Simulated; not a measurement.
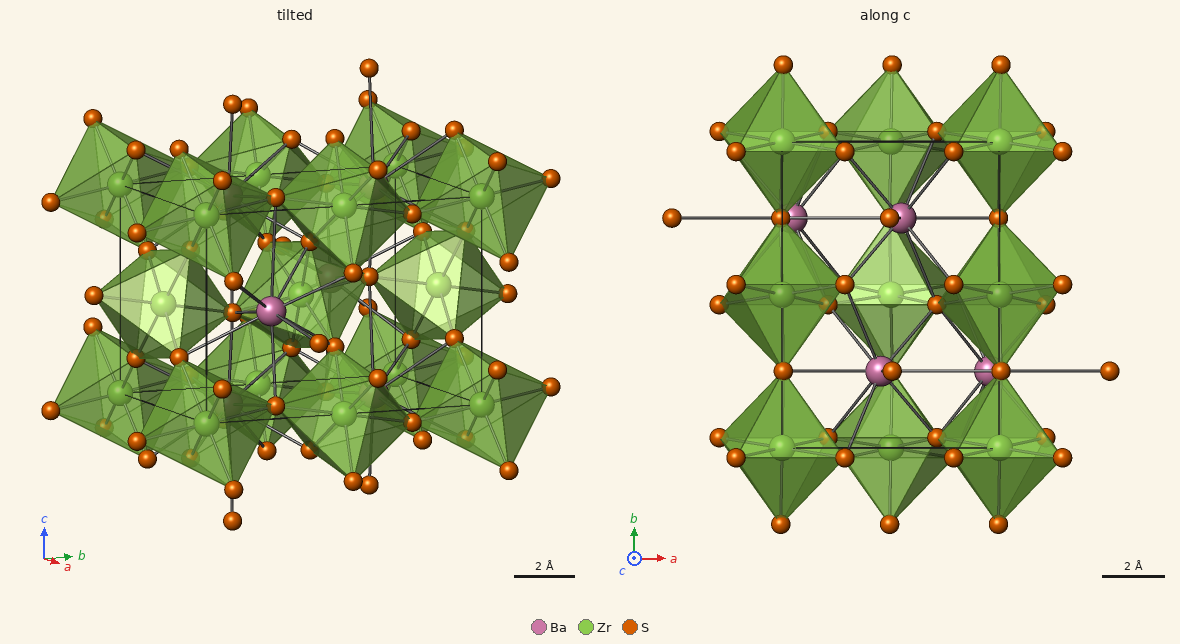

Crystal structure, polyhedral style, seen slightly off an axis and along the c axis. The wireframe shows the conventional unit cell. Some atoms of the next cells are drawn as well.

BaZrS3, space group Pnma (No. 62), a = 7.130 Å, b = 10.030 Å, c = 7.036 Å, α = 90.00°, β = 90.00°, γ = 90.00°. Origin of the cell: a structure listed in the Materials Project. Earlier steps of the study may have refined or changed the cell and positions. The program was used for an electronic-structure calculation on it.

This one geometry was computed with an electronic-structure code (DFT, plane waves, PAW) at five levels of theory: PBE, HSE06, PBE with spin-orbit coupling, r2SCAN and PBE0. It was relaxed beforehand with r2SCAN.

Question: How does the band gap change with the level of theory?

Answer: PBE with spin-orbit coupling: a gap of 0.99 eV, direct; PBE: a gap of 1.04 eV, direct; r2SCAN: a gap of 1.36 eV, direct; HSE06: a gap of 1.80 eV, direct; PBE0: a gap of 2.47 eV, direct.

Question: Collect the results in a table.

Answer:
| level | cutoff (eV) | k-mesh of the run's cell | gap (eV) | pressure (GPa) |
| --- | --- | --- | --- | --- |
| PBE | 420 | 4×4×4 | 1.04 | 0.3 |
| HSE06 | 420 | 2×2×2 | 1.80 | -0.6 |
| PBE with spin-orbit coupling | 420 | 4×4×4 | 0.99 | 0.3 |
| r2SCAN | 500 | 4×4×4 | 1.36 | 0.0 |
| PBE0 | 420 | 2×2×2 | 2.47 | -0.7 |

Gaps are taken on the k-mesh, the band path or extra points of each run.

Time and hardware: 5 timed runs behind this (inputs of 20 atoms) needed 29 s to 2.5 min of wall time each (median 54 s), on one NVIDIA H100 GPU, with 2 threads of AMD EPYC 7R13 (Zen 3). For example: r2SCAN single point, 29 s; PBE band structure, 46 s; PBE0 single point, 2.5 min; HSE06 single point, 2.5 min. Each time covers all that its run computed. The hosts were shared with other jobs. The program was a development build.
